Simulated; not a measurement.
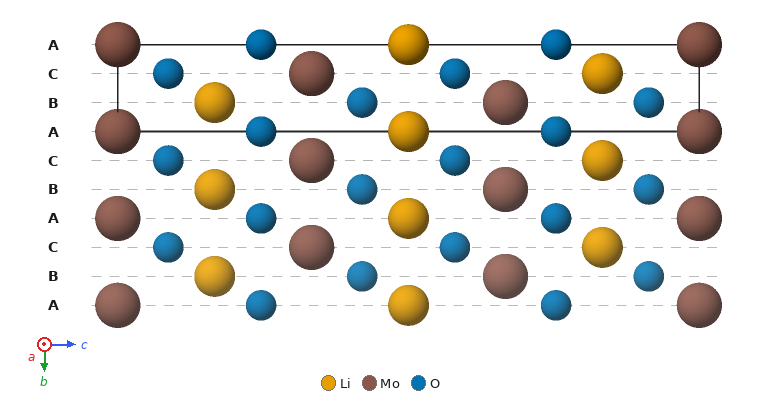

The picture looks along a close-packed row of the hexagonal mesh; c points to the right. The dashed lines mark the three columns A (0, 0), B (1/3, 2/3) and C (2/3, 1/3). The sequence starts with the first layer at or above the cell's origin.

System LiMoO₂; source of the atomic positions: the input geometry of an electronic-structure calculation (not necessarily at equilibrium).

Q: Read off the stacking sequence over one period.

A: Mo(A) – O(C) – Li(B) – O(A) – Mo(C) – O(B) – Li(A) – O(C) – Mo(B) – O(A) – Li(C) – O(B) (twelve layers in 16.05 Å).

Q: How are the O layers alone stacked?

A: O layers alone: CABCAB, the cubic close-packed type.

Q: Which positions between or in the O layers do the other atoms fill?

A: Li: three octahedral sites; Mo: three octahedral sites (per hexagonal cell).

Q: What short polytype symbol fits?

A: Polytype symbol O3, Delmas's symbol (site of Li and number of slabs in the repeat).

Heights of the layers:

| layer | atoms (column) | height (Å) | to next (Å) |
| --- | --- | --- | --- |
| 1 | Mo(A) | 0.00 | 1.40 |
| 2 | O(C) | 1.40 | 1.28 |
| 3 | Li(B) | 2.67 | 1.28 |
| 4 | O(A) | 3.95 | 1.40 |
| 5 | Mo(C) | 5.35 | 1.40 |
| 6 | O(B) | 6.75 | 1.28 |
| 7 | Li(A) | 8.02 | 1.28 |
| 8 | O(C) | 9.30 | 1.40 |
| 9 | Mo(B) | 10.70 | 1.40 |
| 10 | O(A) | 12.10 | 1.28 |
| 11 | Li(C) | 13.37 | 1.28 |
| 12 | O(B) | 14.65 | 1.40 |

Run time: the calculation behind this (4 atoms in its input) took 3.3 min of wall time on one thread of Arm Neoverse V2. Launch command: `dft run input.yaml --threads 1 --pin off --max-ram 4096MiB --backend cpu --events-out ev --progress --plain --runs-dir out`. The host was shared, and the program was a development build.
